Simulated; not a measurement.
# Calculations on Al3Cu

**1. Relaxation**

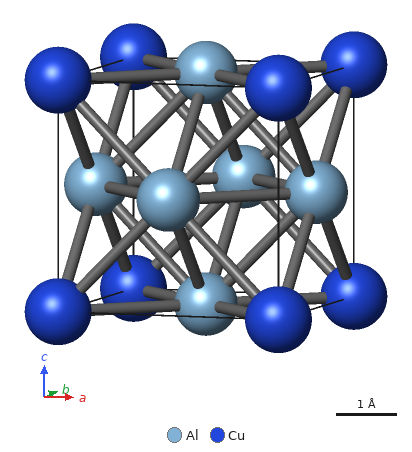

This is the input geometry for a relaxation of a crystal of Al₃Cu (set up in Pm-3m). A ball-and-stick model of the cell of the calculation, seen slightly off an axis.

These are results of DFT PBEsol, scalar-relativistic, plane waves, PAW, not measurements.

The input:
```yaml
crystal:
  lattice:
    - [3.924151, 0.0, 0.0]
    - [0.0, 3.924151, 0.0]
    - [0.0, 0.0, 3.924151]
  atoms:
    - { symbol: Al, position: [0.0, 0.5, 0.5] }
    - { symbol: Al, position: [0.5, 0.0, 0.5] }
    - { symbol: Al, position: [0.5, 0.5, 0.0] }
    - { symbol: Cu, position: [0.0, 0.0, 0.0] }
basis:
  ecutwfc: 420
kpoints:
  mp_grid: { grid: [12, 12, 12] }
hamiltonian:
  xc: pbesol
scf:
  occupations: { method: gaussian, width: 0.1 }
output:
  forces: true
  stress: true
  eigenvalues: true
  write_density: true
  write_potential: true
  elf: true
  volumetric_format: npy
relax:
  adjacent_minimum: "off"
  f_tol: 0.005
  max_steps: 80
  cell: { stress_tol: 0.05 }
```

Run as
```bash
dft run input.yaml --threads 1 --pin off --max-ram 2560MiB --backend cpu --events-out ev --progress --plain --runs-dir out
```

### Where does the relaxation end?

The atoms keep their places relative to the cell (all moves are under 0.005 Å). Cell: a = b = c 3.924 → 3.892 Å (−0.8 %). Volume −2.4 %. Among the contacts that change: Al1–Cu4 2.775 → 2.752 Å, Al1–Al2 2.775 → 2.752 Å. The space group stays Pm-3m (No. 221). The energy falls by 2.8 meV per atom in 2 accepted moves (3 points after the start). All forces vanish by symmetry, so only the cell relaxes. Pressure: −2.36 GPa at the start and −0.02 GPa at the end. The SCF was repeated once at an unchanged geometry on a basis and grid sized afresh for the cell, which shifted the energy by 0.1 meV per atom at most.

History of the run:

```
step  E − E(0), meV/atom  pressure, GPa  volume, Å³/atom                      note
   0                0.00          -2.36           15.107                          
   1               -2.90           0.10           14.727                          
   2               -2.89           0.00           14.743                          
   3               -2.76          -0.02           14.743  same geometry, new basis
```

**2. Scan**

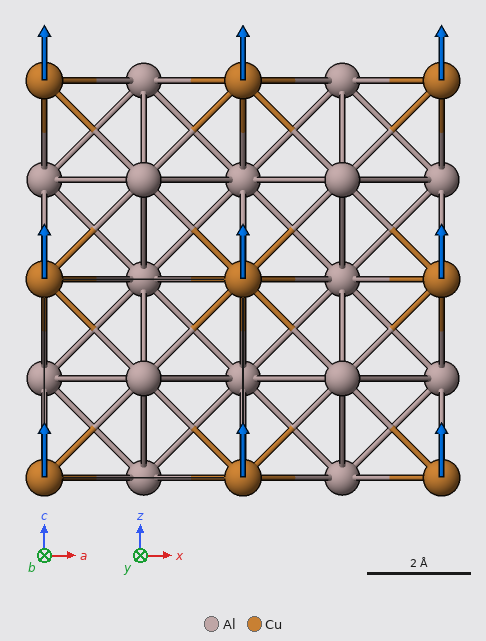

A scan of crystalline Al3Cu (Pm-3m): Cu4 (one in each cell of 4 atoms) is moved along Cartesian [0 0 1], all else fixed. The picture shows the reference cell. The blue arrows give the direction of positive displacement. A ball-and-stick model of the cell of the calculation, repeated 2 × 2 × 2 with one cell outlined, seen along the b axis.

The calculation used an electronic-structure code, DFT PBEsol, scalar-relativistic, plane waves, PAW. (plane-wave cutoff 420 eV; k-point mesh 12 × 12 × 12; occupations gaussian; smearing width 0.15 eV; no spin polarisation). Energies (free energies at the smearing named) are counted from the relaxed crystal.

```
CELL_PARAMETERS angstrom
3.89235 0.00000 0.00000
0.00000 3.89235 0.00000
0.00000 0.00000 3.89235
ATOMIC_POSITIONS crystal
Al 0.00000 0.50000 0.50000
Al 0.50000 0.00000 0.50000
Al 0.50000 0.50000 0.00000
Cu 0.00000 0.00000 0.00000
```

> What energies does the calculation give (the displacement: −0.1000, −0.0667, −0.0333, 0.0000, 0.0167, 0.0333, 0.0500, 0.0667, 0.0833, 0.1000 Å)?

| displacement (Å) | energy change (meV/cell) |
| --- | --- |
| −0.1000 | 9.4 |
| −0.0667 | 4.2 |
| −0.0333 | 1.0 |
| 0.0000 | 0.0 |
| 0.0167 | 0.3 |
| 0.0333 | 1.0 |
| 0.0500 | 2.3 |
| 0.0667 | 4.2 |
| 0.0833 | 6.5 |
| 0.1000 | 9.4 |

Points that are alike by symmetry were computed once.

The lowest computed point lies at the displacement 0.00 Å (0.0 meV/cell). The end points stand at 9.4 meV/cell (−0.10 Å) and 9.4 meV/cell (0.10 Å). A fit over the points gives a curvature at zero of about 1.9 eV/Å². The well is symmetric. At the highest point the shortest interatomic distance is 2.68 Å, against 2.75 Å in the reference. The distortion takes the space group from Pm-3m to P4mm.

The computed profile (hollow markers are points alike by symmetry):

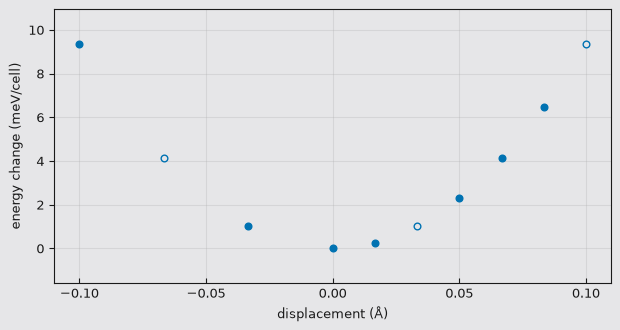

**3. Scan**

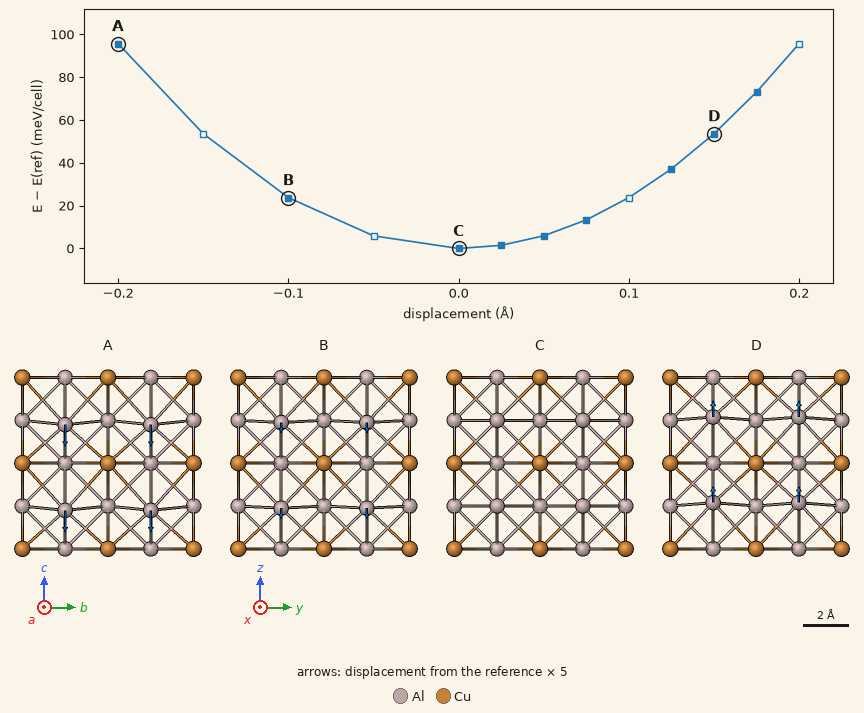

Solid Al3Cu (Pm-3m): an Al atom (one in each cell of 4 atoms) is moved along Cartesian [0 0 1], all else fixed. The lettered frames are marked on the plot. Hollow markers are points alike by symmetry, not computed again. The picture is a ball-and-stick view of the cell of the calculation, repeated 2 × 2 × 2 with one cell outlined, seen along the a axis. Blue arrows: displacements from the reference.

Method: DFT PBEsol, scalar-relativistic, plane waves, PAW. Settings: plane-wave cutoff 420 eV; k-point mesh 12 × 12 × 12; occupations gaussian; smearing width 0.15 eV; no spin polarisation. Energies (free energies at the smearing named) are counted from the relaxed crystal.

Q: What does the scan show?

A: The lowest computed point lies at the displacement 0.00 Å (0.0 meV/cell). The end points stand at 95.7 meV/cell (−0.20 Å) and 95.7 meV/cell (0.20 Å). A fit over the points gives a curvature at zero of about 4.7 eV/Å². The well is symmetric. At the highest point the shortest interatomic distance is 2.62 Å, against 2.75 Å in the reference. The distortion takes the space group from Pm-3m to Pmm2.

The computed points:

```
displacement (Å)  E − E(ref) (meV/cell)
          −0.200                   95.7
          −0.150                   53.6
          −0.100                   23.8
          −0.050                    5.9
           0.000                    0.0
           0.025                    1.5
           0.050                    5.9
           0.075                   13.4
           0.100                   23.8
           0.125                   37.2
           0.150                   53.6
           0.175                   73.1
           0.200                   95.7
```

Points that are alike by symmetry were computed once.

Wall time of the runs with 4 atoms in the input, where recorded: PBEsol cell relaxation, 8.3 s; PBEsol single point (15 runs), 2.3 to 15 s each. They ran on one thread of AMD EPYC 9R45 (Zen 5). This isn't a like-for-like benchmark. The hosts were shared with other jobs. The program was a development build.
